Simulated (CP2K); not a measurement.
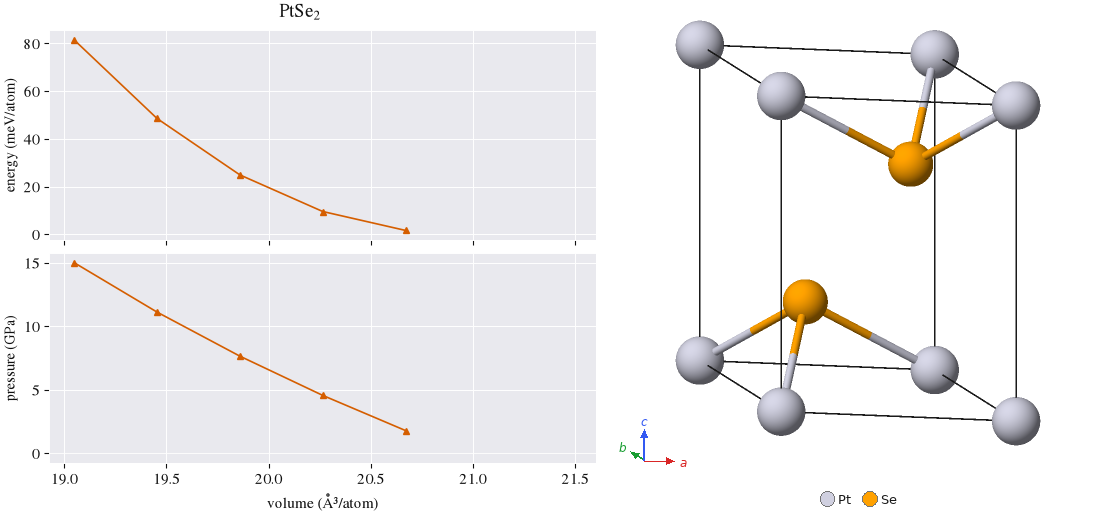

The plot gives the computed energy and pressure against volume for PtSe₂, space group P-3m1 (No. 164). The conventional cell is drawn beside the plot.

Cell as given: a = 3.724 Å, b = 3.724 Å, c = 5.062 Å, α = 90.00°, β = 90.00°, γ = 120.00°; 3 atoms.

How it was computed, with CP2K 2026.2: DFT in Gaussian orbitals with a plane-wave density, no spin polarisation; energies at scaled volumes of the given cell, shape and fractions fixed, counted from the fit's minimum, third-order Birch-Murnaghan fit. Level: PBEsol.

- k mesh: 8×8×5
- occupations: Fermi–Dirac
- smearing width: 0.05 eV
- potentials: GTH PBE with UZH TZVP basis
- density cutoff: 6123 eV
- program settings: ngrids 5, basis sets Pt TZVP-MOLOPT-PBE-GTH-q18, basis sets Se TZVP-MOLOPT-PBE-GTH-q6, cutoff ry 450 Ry, rel cutoff ry 60 Ry

The points at volume 21.08 Å³/atom and 21.48 Å³/atom are left out of the plot. What values does the calculation give there?

```tsv
volume (Å³/atom)	energy (meV/atom)	pressure (GPa)
21.08	0.26	-0.69
21.48	4.83	-2.89
```

Caveats: spin-orbit coupling left out, heavy elements; the atomic fractions, and in a volume scan the shape, are frozen while scaling, which makes layered, chain and framework solids too stiff.

Time and hardware: the PBEsol equation of state behind this (3 atoms in its input) took 3.1 min (wall time) on one thread of Arm Neoverse V2. The host was shared with other jobs, which can slow a run.
